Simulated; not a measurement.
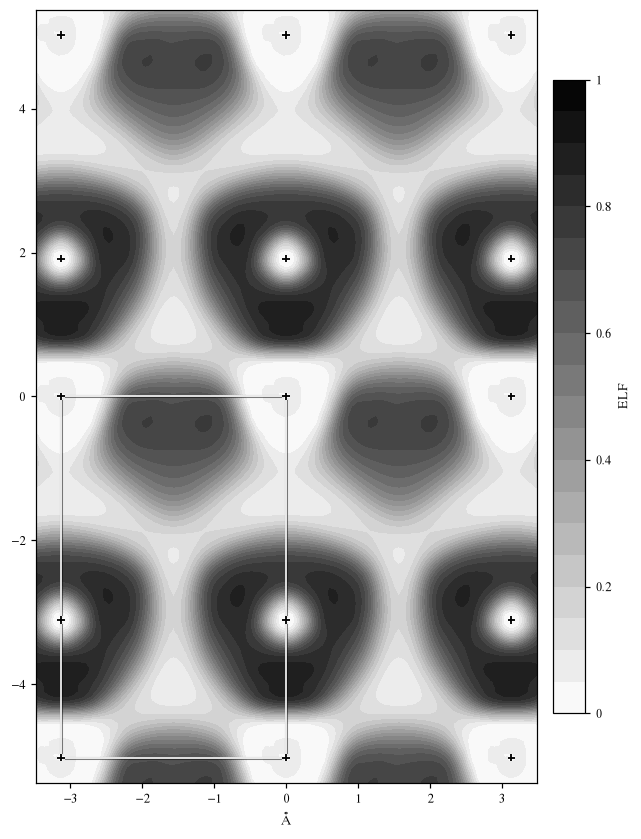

The electron localisation function on a plane through atoms (crosses mark nuclei in the plane).

All numbers below come from DFT PBE, scalar-relativistic, plane waves, PAW.

Candidates:
A. AlN, a = 3.13 Å, b = 3.13 Å, c = 5.02 Å, α = 90.00°, β = 90.00°, γ = 120.00°. Space group P6₃mc.
B. Si15B (cell with a defect), a = 7.74 Å, b = 7.74 Å, c = 7.74 Å, α = 60.00°, β = 60.00°, γ = 60.00°. Spin-polarised.
C. Al, a = 4.04 Å, b = 4.04 Å, c = 4.04 Å, α = 90.00°, β = 90.00°, γ = 90.00°. Space group Fm-3m; computed without spin polarisation.

Which system is this?

Candidate A: AlN on the (100) plane of the conventional cell, which holds Al and N. Al–N (1.91 Å): the ELF peaks at about 0.90 in the valence shell of N, 0.7 Å from its nucleus, and is about 0.85 at the midpoint.

Wall-clock times: PBE cell relaxation (2 runs), 4.7 to 24 s each on one thread; PBE relaxation (16 atoms), 16 s on 2 threads. They ran on Arm Neoverse V1 or Arm Neoverse V2. This isn't a like-for-like benchmark. The hosts were shared with other jobs. The program was a development build.
